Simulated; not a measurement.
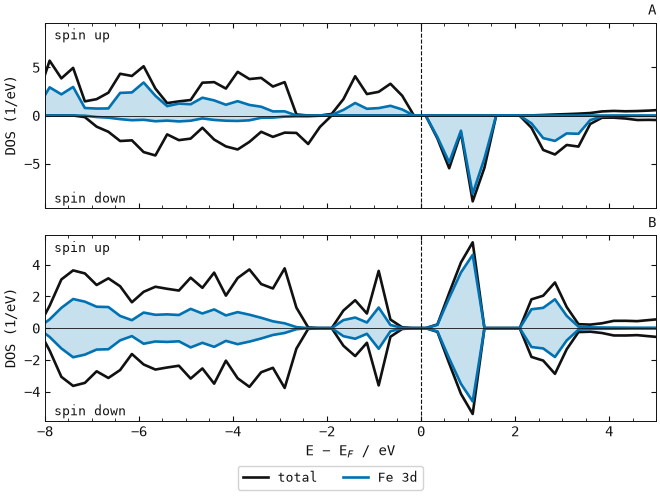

Spin-resolved densities of states of NaFeO₂, space group R-3m, 8 atoms in the cell, in two magnetic states on the same cell (spin down negative; each from its own Fermi level). DFT with r2SCAN, PAW plane waves, spin-polarised, 7×7×4 k mesh.

> Which panel is which state: antiferromagnetic and ferromagnetic?

A is ferromagnetic (net moment 10.0 μB, local moments 10.0 μB in all, gap 0.56 eV); B is antiferromagnetic (net moment 0.0 μB, local moments 8.8 μB in all, gap 0.77 eV). Unequal spin channels mark a net moment; equal ones mean that moments cancel or are absent.

> Which of these states is lowest in energy?

The antiferromagnetic one; the ferromagnetic state lies 35 meV an atom higher. Other orders weren't compared here.

Run times: of two timed runs behind this (inputs of 8 atoms), the shorter needed 3.3 min of wall time and the longer 8 min, on one thread (processor not recorded). The program was a development build.
